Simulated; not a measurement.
System: rocksalt YN, space group Fm-3m, 2 atoms in the primitive cell, relaxed with r2SCAN; cubic a = 4.896 Å. Starting point: PBE, built-in PAW set, no spin polarisation, no spin-orbit coupling, 6×6×6 k mesh, 420 eV cutoff, fixed occupations. Many-body step: G0W0 with empty bands 87, screening cutoff 120 eV and frequency treatment contour deformation.

In PBE the smallest gap over these k points is 0.18 eV, with direct gaps of 0.58 eV at X, 1.21 eV at (0.00, 0.33, 0.33) and 3.12 eV at Γ.

What does G0W0 give?

Over the k points that were corrected, the smallest gap goes from 0.18 eV in PBE (Γ to X) to 0.51 eV in G0W0 (Γ to X), a change of +0.33 eV. Counted from the valence top, the lowest empty level moves by +0.33 eV at X, +0.36 eV at (0.00, 0.33, 0.33) and +0.59 eV at Γ; over the 7 points that were corrected the shifts run from +0.33 to +0.59 eV: a spread of 0.26 eV on a mean of 0.49 eV, so one scissor shift doesn't describe this level. Only two empty levels a point were corrected, so a higher one could drop under them. The top filled level also moves against the valence top, by −0.11 eV at (0.17, 0.33, −0.33). The quasiparticle weight (renormalisation factor) lies between 0.67 and 0.75 for the top filled and first empty levels.

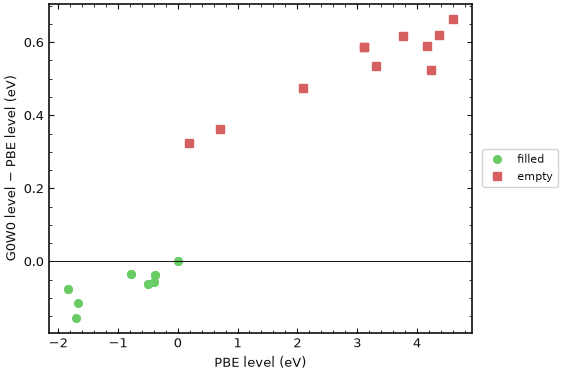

Change of each level from PBE to G0W0 against its PBE energy, both sets counted from their own valence top.

```csv
k point,PBE direct gap (eV),G0W0 direct gap (eV)
X,0.58,0.96
"(0.00, 0.33, 0.33)",1.21,1.64
Γ,3.12,3.71
```

The GW screening of so narrow a gap isn't settled on this k mesh. The k mesh is thin for GW. Bands, cutoffs and mesh are finite, so these values aren't at the basis limit.

Time and hardware: the run behind this (2 atoms in its input) took 5.4 s on one NVIDIA H100 GPU, with 2 threads of AMD EPYC 7R13 (Zen 3). The host was shared, and the program was a development build.
